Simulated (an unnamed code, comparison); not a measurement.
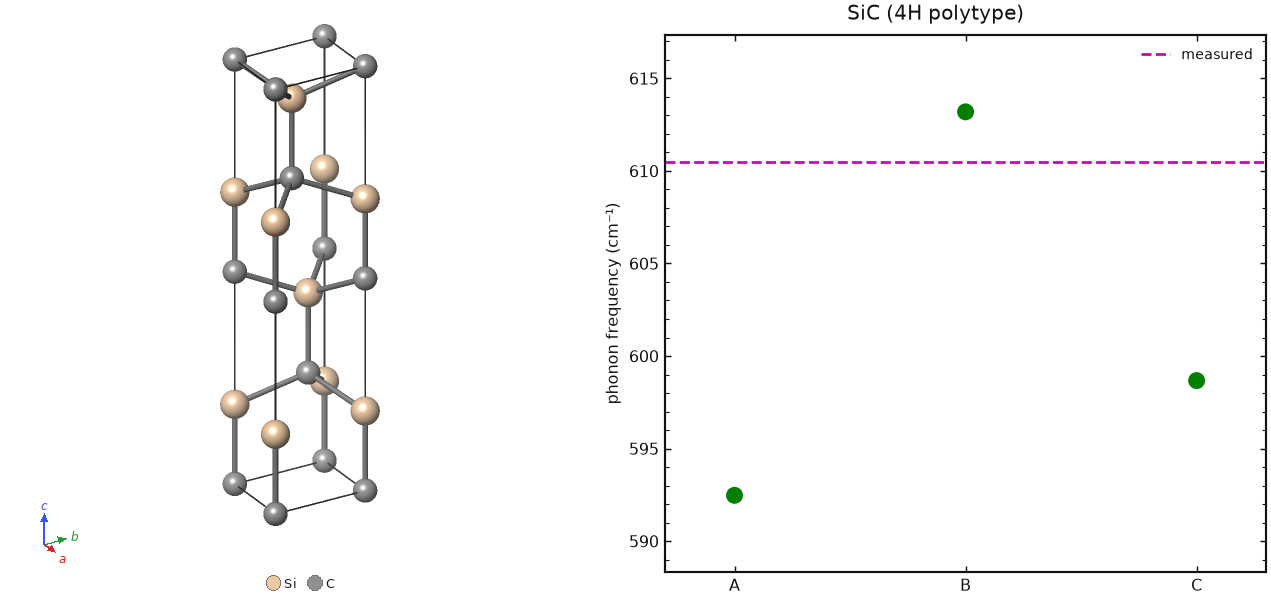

The plot gives the computed phonon frequency (A1 no.1) by several levels of theory beside the measured value for SiC (4H polytype), space group P6_3mc (No. 186). The labels are replaced by letters. In alphabetical order the cases are: PBE; PBEsol; r2SCAN. The cell is drawn beside the plot.

Structure:
```yaml
crystal:
  lattice:
    - [3.07569, 0.00000, 0.00000]
    - [-1.53785, 2.66363, 0.00000]
    - [0.00000, 0.00000, 10.07065]
  atoms:
    - { symbol: Si, position: [0.66667, 0.33333, 0.93784] }
    - { symbol: Si, position: [0.33333, 0.66667, 0.43784] }
    - { symbol: Si, position: [0.00000, 0.00000, 0.68789] }
    - { symbol: Si, position: [0.00000, 0.00000, 0.18789] }
    - { symbol: C, position: [0.66667, 0.33333, 0.74980] }
    - { symbol: C, position: [0.33333, 0.66667, 0.24980] }
    - { symbol: C, position: [0.00000, 0.00000, 0.50046] }
    - { symbol: C, position: [0.00000, 0.00000, 0.00046] }
```

How it was computed, with the unnamed code: density functional and related methods for the ideal system with static nuclei, beside a published experiment.

The measurement: Raman backscattering, 532 nm; commercial c-face wafer piece.

Which letter stands for which level of theory?

A: PBE (592.5 cm⁻¹); B: r2SCAN (613.2 cm⁻¹); C: PBEsol (598.7 cm⁻¹).

Keep in mind: about the measurement: c-face wafer piece, doping not stated; a-face sample gives 610.03; about the measurement and the calculation: same folded acoustic A1 mode, with negligible LO–TO splitting; harmonic against fundamental; runs made as convergence tests (coarser mesh, lower cutoff, thinner slab) are left out here.

Notes kept with the whole set of runs made for this paper; some concern runs or levels that aren't shown here:
- Warning in the output of PBE, cutoff lowered to 240 eV gamma on 12×12×4: Warning: basis.ecutwfc = 240 eV is below the records' recommended 420 eV, and the density's cutoff is lower with it unless basis.ecutrho_ratio is high enough to keep the records' density cutoff: compare with a run at a higher cutoff
- The levels marked 'coarse k mesh' or 'cutoff lowered' are unconverged on purpose, to show what the saving costs.
- The runs used are flagged as follows: the cutoff lies below the one recommended for the datasets (PBE, cutoff lowered to 240 eV gamma on 12×12×4).

Wall times, where recorded: r2SCAN cell relaxation (8 atoms), 11 s on 4 threads; PBE cell relaxation (3 runs, 8 atoms), 8.1 to 39 s each on 1 to 2 threads; PBEsol cell relaxation (8 atoms), 23 s on 2 threads; r2SCAN phonon run, 2.8 min on 4 threads; PBE phonon run (3 runs), 2.9 to 25 min each on 1 to 2 threads; PBEsol phonon run, 30 min on 2 threads. They ran on various Arm Neoverse and Intel Xeon processors. Launch command of the longest: `dft run input.yaml --threads 2 --pin off --max-ram 5120MiB --backend cpu --events-out ev --progress --plain --runs-dir out`. Each time covers all that its run computed. The hosts were shared, so the times are rough. The unnamed code was a development build.
